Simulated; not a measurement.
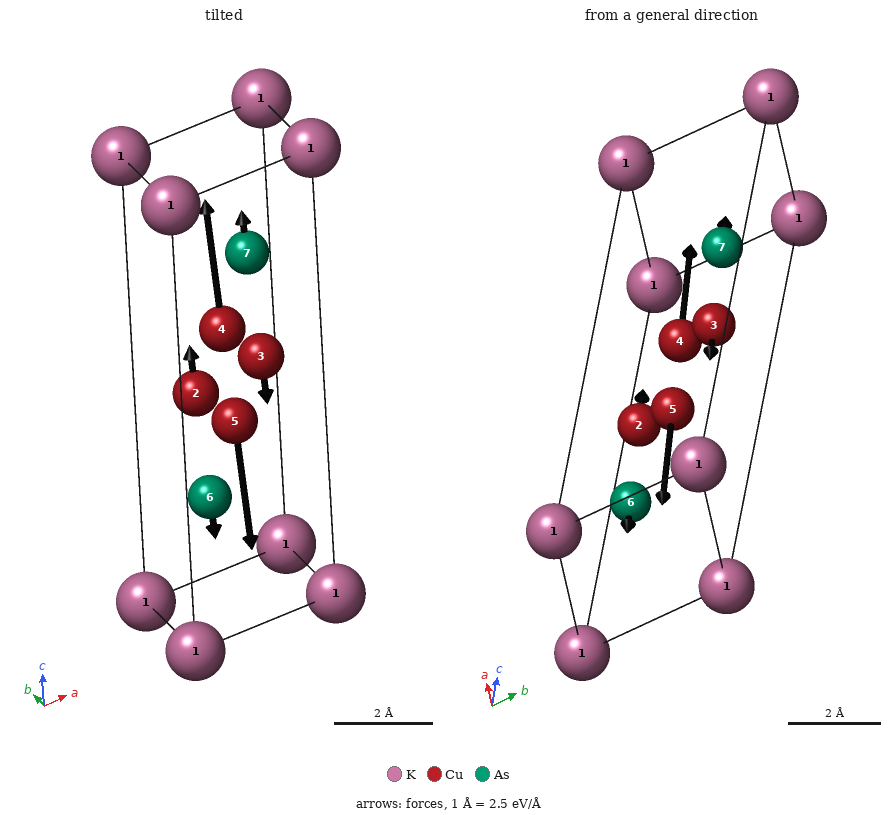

We look at a spheres-only model of the crystal slightly off an axis and from a general direction. Thin lines show the cell (the run's own, in a reduced setting), with boundary atoms drawn in all their periodic places. The arrows are the computed forces on the atoms.

System: KCu4As2. The calculation: DFT PBEsol, scalar-relativistic, plane waves, PAW, with an energy cutoff of 420 eV, k-points about 0.15 Å⁻¹ apart, Gaussian smearing of 0.1 eV, no spin polarisation.

> Is this an equilibrium geometry?

No. The atoms still feel forces of up to about 5.9 eV/Å, far above a usual threshold of 0.01 to 0.03 eV/Å.

> Identify the atom with the maximum force.

Cu4 and Cu5, about 5.9 eV/Å.

Origin of the cell: a structure listed in the Materials Project. The cell was then strained or its atoms displaced on purpose. It was run through an electronic-structure code as a DFT input.

Run time: the PBEsol single point behind this (7 atoms in its input) took 1.8 min of wall time on one thread (processor not recorded). The program was a development build.
